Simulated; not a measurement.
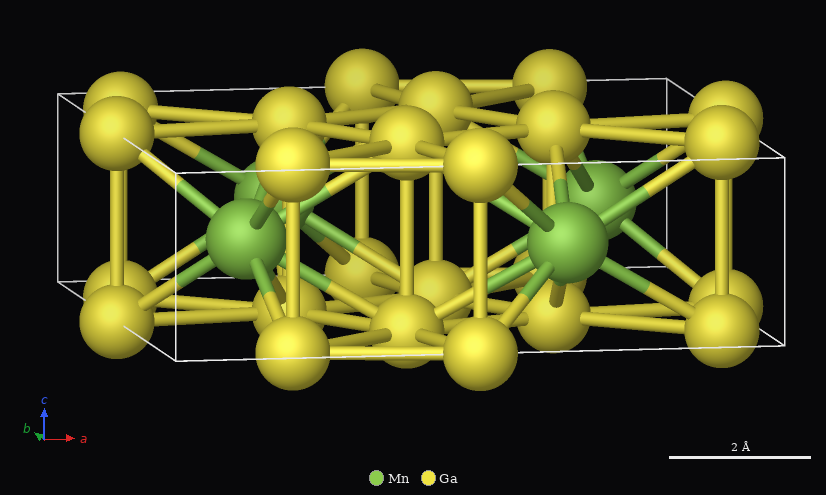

The figure gives a ball-and-stick picture of the atoms, viewed slightly off an axis. The frame is the conventional unit cell; atoms at its boundary are shown with their periodic copies. Cell: a = 8.86 Å, b = 8.86 Å, c = 2.71 Å, α = 90.00°, β = 90.00°, γ = 90.00°.

Provenance: a measured structure from the Crystallography Open Database. Earlier steps of the study, as a rule a relaxation of our own, may have changed the cell and positions, so they can lie some per cent off the listed ones. An electronic-structure calculation with the program was run on it.

Explain the picture.

Formula: Mn2Ga5. It is primitive tetragonal, space group P4/mbm (No. 127). Counting shared atoms by their share gives 4 Mn, 10 Ga, or 14 atoms. The coordination shell of Mn holds ten Ga and two Mn (about 2.6 to 2.7 Å to Ga, 2.7 Å to Mn). Each Ga has six Ga and four Mn (about 2.7 to 2.9 Å to Ga, 2.6 to 2.7 Å to Mn). The bonds build a three-dimensional framework.

All computed values are from DFT PBEsol, scalar-relativistic, plane waves, PAW. Settings: a kinetic-energy cutoff of 420 eV, a 4×4×14 sampling of the Brillouin zone, Gaussian smearing of 0.1 eV, collinear spins.

Which atoms carry magnetic moments in this run, and how do they order?

The state reached is ferromagnetic. Sizes: Mn 2.3 μB; net moment 8.8 μB in the run's cell of 14 atoms.

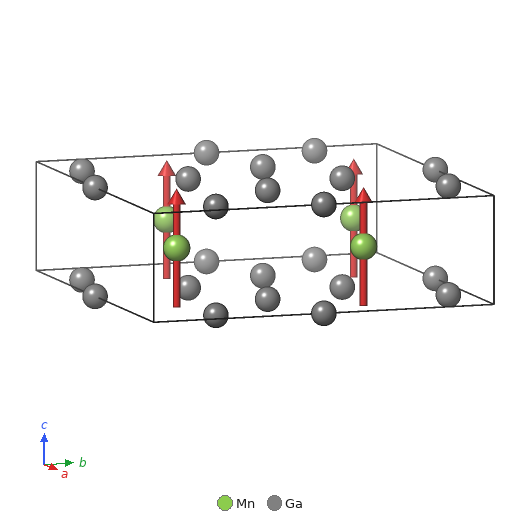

Site moments above 0.25 μB as arrows, small induced ones on non-metal atoms left out (red along the largest or up, blue against, purple across). The run's cell of 14 atoms is drawn.

Metal or not?

No gap: in this calculation bands cross the Fermi level.

Are forces and stress small enough to call this relaxed?

No. The largest force is 0.16 eV/Å, on Ga. The pressure is -7.0 GPa, so the cell would contract.

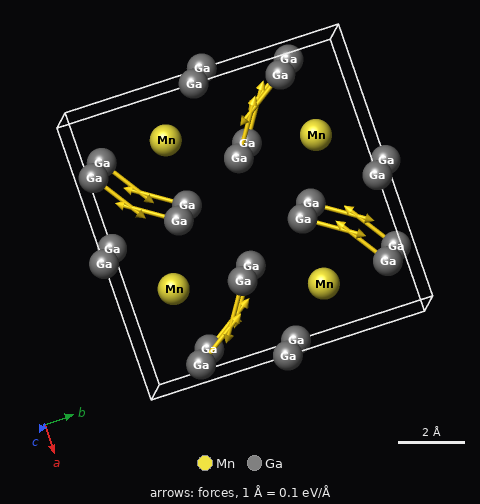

The forces as arrows. The run's cell of 14 atoms is drawn.

Cost: the PBEsol single point behind this (14 atoms in its input) took 40 s of wall time on 4 threads of AMD EPYC 9R45 (Zen 5), with a peak memory of 2.2 GiB. Command: `dft run input.yaml --threads 4 --pin off --max-ram 10240MiB --backend cpu --events-out ev --progress --plain --runs-dir out`. The host was shared with other jobs. The program was a development build.
